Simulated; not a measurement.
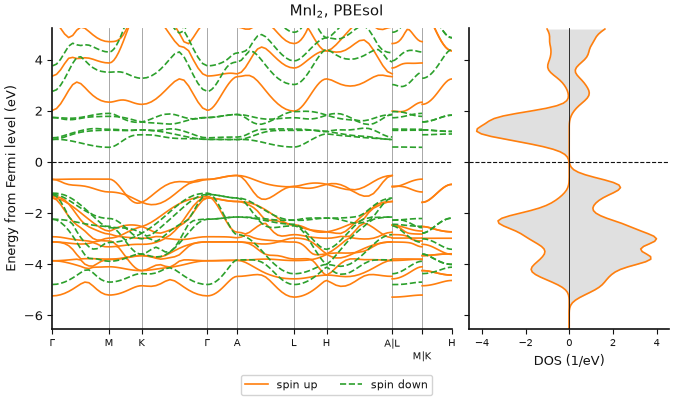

Band structure and density of states. Energies are counted from the Fermi level. Spin-down states are drawn negative. The DOS curve is built from the levels of the k mesh with Gaussians 0.55 eV wide, which also blur the band edges; ripples of that width can come from the mesh.

What lattice type does the k path imply?

A hexagonal (primitive) lattice: the path Γ–M–K–Γ–A–L–H–A|L–M|K–H runs through the special points of its Brillouin zone.

System: CdI2-type MnI2, space group P-3m1 (No. 164), 3 atoms in the cell.

```
I Mn
1.0
     4.16000    0.00000    0.00000
    -2.08000    3.60267    0.00000
     0.00000    0.00000    6.82000
I Mn
2 1
Direct
  0.66667 0.33333 0.75000
  0.33333 0.66667 0.25000
  0.00000 0.00000 0.00000
```

Level of theory: PBEsol, built-in PAW, collinear spin, ferromagnetic start, no spin-orbit coupling, 7×7×4 k mesh, 420 eV cutoff.

Metal, semiconductor or insulator, and what is the gap?

The material is gapped. The gap along this path is 1.10 eV and indirect, from the valence-band top at A to the conduction-band bottom at M; the smallest direct gap within one spin is 2.10 eV, at Γ. The top filled level has spin up and the bottom empty one spin down.

Is the cell magnetic? Give the net moment.

The two spin channels differ: the cell has a net moment of 5.0 μB, with spin up in the majority.

The run ends ferromagnetic, with 5.00 μB a cell. The cell's inner coordinates are idealised or old. Spin-orbit coupling is left out, which matters for I. The magnetic state is the one that this start led to; another may lie lower. The PAW data sets were made with another functional. LDA, GGA and most meta-GGA functionals understate gaps.

The PBEsol band structure behind this (3 atoms in its input) took 13 s of wall time on 2 threads of Intel Xeon 6975P-C (Granite Rapids), with a peak memory of 0.64 GiB. The command was `dft run input.yaml --threads 2 --pin off --max-ram 5632MiB --backend cpu --events-out ev --progress --plain --runs-dir out`. The host was shared, so the time is rough. The program was a development build.
